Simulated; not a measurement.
Si₂W: several calculations on one system

**1. A change**

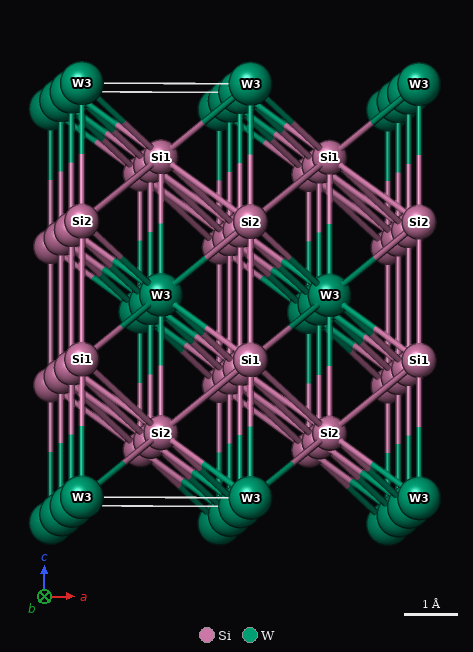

Reference structure: a symmetric starting cell of Si₂W. A ball-and-stick model of the conventional cell (2 times the calculation's cell), repeated 2 × 3 × 1 with one cell outlined, seen from a free direction. Lengths and directions refer to the drawn axes.

Method: DFT PBEsol, scalar-relativistic, plane waves, PAW. Settings: plane-wave cutoff 420 eV; k-point mesh 18 × 18 × 18; occupations gaussian; smearing width 0.1 eV; no spin polarisation.

The variant: The cell is strained by +7.0 % along c and +1.0 % across it (volume +9.2 %) and the Si atoms are displaced by 0.13 Å relative to the cell: Si2 0.13 Å along −c. No relaxation follows. The starting cell wasn't computed here and needn't be at equilibrium, so the pressure needn't be due to the change alone.

> Predict the response.

Some distances before and after: Si–W 2.625 → 2.626 to 2.939 Å, Si–Si 2.623 → 2.554 to 2.833 Å. The space group stays I4/mmm (No. 139). The pressure is −14.8 GPa (not all of it need come from the change, since the unchanged cell can be under pressure at this level too). The principal stresses (compression positive) are −24.0 GPa along c and −10.2 GPa across it. The largest forces, 1.2 eV/Å, act on Si1 and Si2; on Si2 it points along +c. The forces point straight back along the displacements (cosine −1.00).

Drawn alike, the variant:

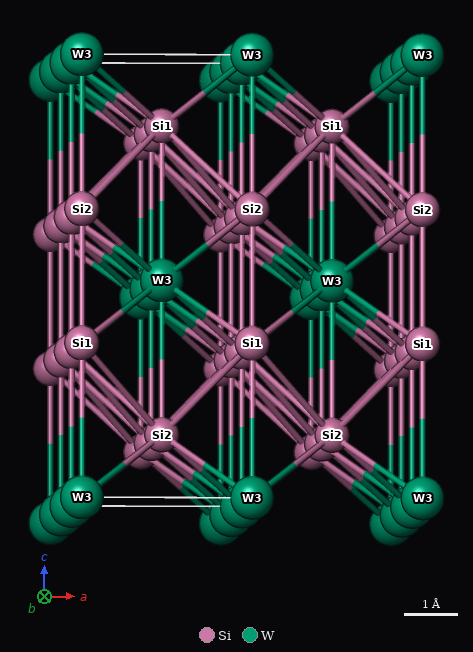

**2. A change**

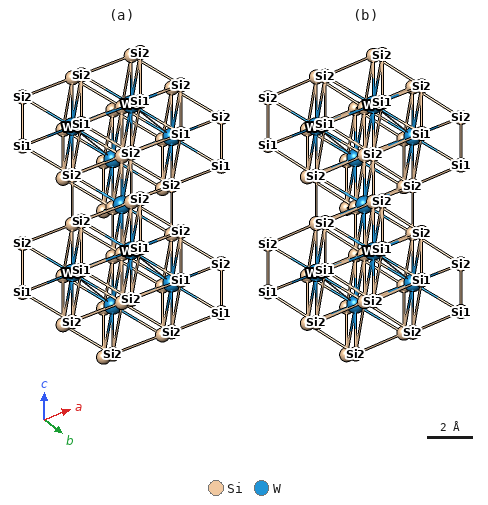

Left: a symmetric starting cell of Si2W. Right: the same structure after one change, at the same scale. Style: ball-and-stick. Shown: the conventional cell (2 times the calculation's cell), from a free direction. Lengths and directions refer to the drawn axes.

Computed with an electronic-structure code, DFT r2SCAN, scalar-relativistic, plane waves, PAW. Set-up: plane-wave cutoff 500 eV; k-point mesh 18 × 18 × 18; occupations gaussian; smearing width 0.1 eV; no spin polarisation.

What distinguishes the right structure from the left one?

The cell is strained by 0.0 % along c and −3.0 % across it (volume −5.8 %) and the Si atoms are displaced by 0.04 Å relative to the cell: Si1 0.04 Å along +c. No relaxation follows. The starting cell wasn't computed here and needn't be at equilibrium, so the pressure needn't be due to the change alone.

And its effect?

Among the bonded contacts that change: Si–W 2.625 → 2.549 to 2.662 Å, Si–Si 2.623 → 2.560 to 2.602 Å. The space group stays I4/mmm (No. 139). The pressure is 13.2 GPa (not all of it need come from the change, since the unchanged cell can be under pressure at this level too). The principal stresses (compression positive) are 2.0 GPa along c and 18.8 GPa across it. The largest forces, 0.64 eV/Å, act on Si1 and Si2; on Si2 it points along +c. The forces point straight back along the displacements (cosine −1.00).

**3. Distortion**

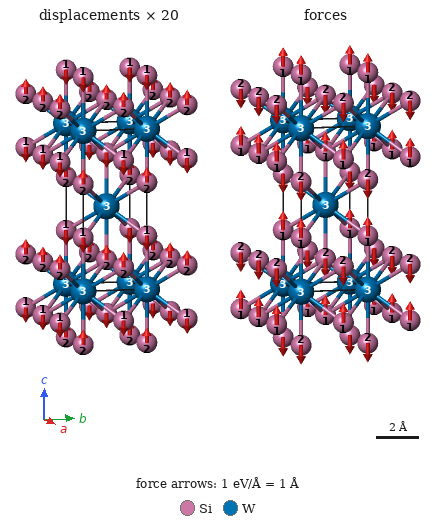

Left: a symmetric starting cell of Si2W, with red arrows for the displacements applied to it (without the part that the change of the cell carries along). Right: the displaced structure with the computed forces. Besides, the cell is strained by +1.9 % along c and +4.9 % across it (volume +12.2 %). A ball-and-stick model of the conventional cell (2 times the calculation's cell), seen slightly off an axis. Lengths and directions refer to the drawn axes.

Computed with DFT PBEsol, scalar-relativistic, plane waves, PAW. Settings: plane-wave cutoff 420 eV; k-point mesh 18 × 18 × 18; occupations gaussian; smearing width 0.1 eV; no spin polarisation.

> Describe the distortion and the response.

The Si atoms are displaced by 0.04 Å relative to the cell: Si1 0.04 Å along −c. No relaxation follows. The starting cell wasn't computed here and needn't be at equilibrium, so the pressure needn't be due to the change alone. The pressure is −22.7 GPa (not all of it need come from the change, since the unchanged cell can be under pressure at this level too). The principal stresses (compression positive) are −20.0 GPa along c and −24.0 GPa across it. The largest forces, 0.95 eV/Å, act on Si1 and Si2; on Si2 it points along −c. The forces point straight back along the displacements (cosine −1.00). Among the bonded contacts that change: Si–W 2.625 → 2.637 to 2.753 Å. The space group stays I4/mmm (No. 139).

**4. Distortion**

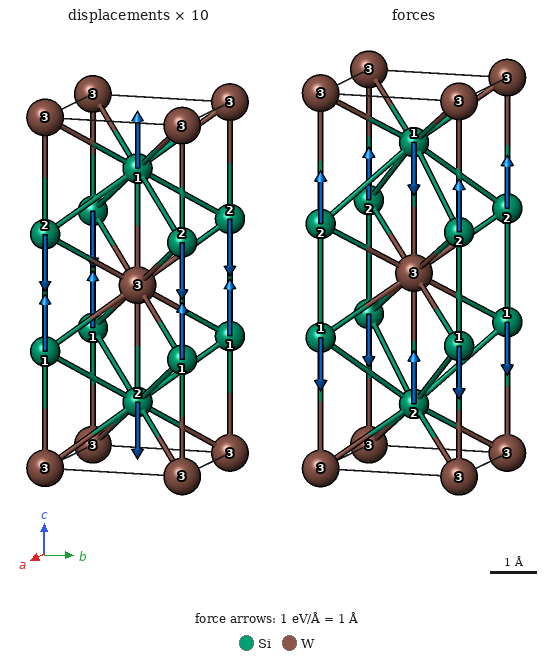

Left: a symmetric starting cell of Si₂W, with blue arrows for the displacements applied to it (without the part that the change of the cell carries along). Right: the displaced structure with the computed forces. Besides, the cell is strained by +7.0 % along c and +1.0 % across it (volume +9.2 %). The picture is a ball-and-stick view of the conventional cell (2 times the calculation's cell), seen slightly off an axis. Lengths and directions refer to the drawn axes.

Theory: DFT PBEsol, scalar-relativistic, plane waves, PAW. Set-up: plane-wave cutoff 420 eV; k-point mesh 18 × 18 × 18; occupations gaussian; smearing width 0.1 eV; no spin polarisation.

### Describe the distortion and the response.

The Si atoms are displaced by 0.13 Å relative to the cell: Si2 0.13 Å along −c. No relaxation follows. The starting cell wasn't computed here and needn't be at equilibrium, so the pressure needn't be due to the change alone. Some distances before and after: Si–W 2.625 → 2.626 to 2.939 Å, Si–Si 2.623 → 2.554 to 2.833 Å. The space group stays I4/mmm (No. 139). The pressure is −14.8 GPa (not all of it need come from the change, since the unchanged cell can be under pressure at this level too). The principal stresses (compression positive) are −24.0 GPa along c and −10.2 GPa across it. The largest forces, 1.2 eV/Å, act on Si1 and Si2; on Si2 it points along +c. The forces point straight back along the displacements (cosine −1.00).

Wall times with 3 atoms in the input: PBEsol single point (2 runs), 21 to 22 s each; r2SCAN single point, 37 s. They ran on one thread (processor not recorded). This isn't a like-for-like benchmark. The program was a development build.
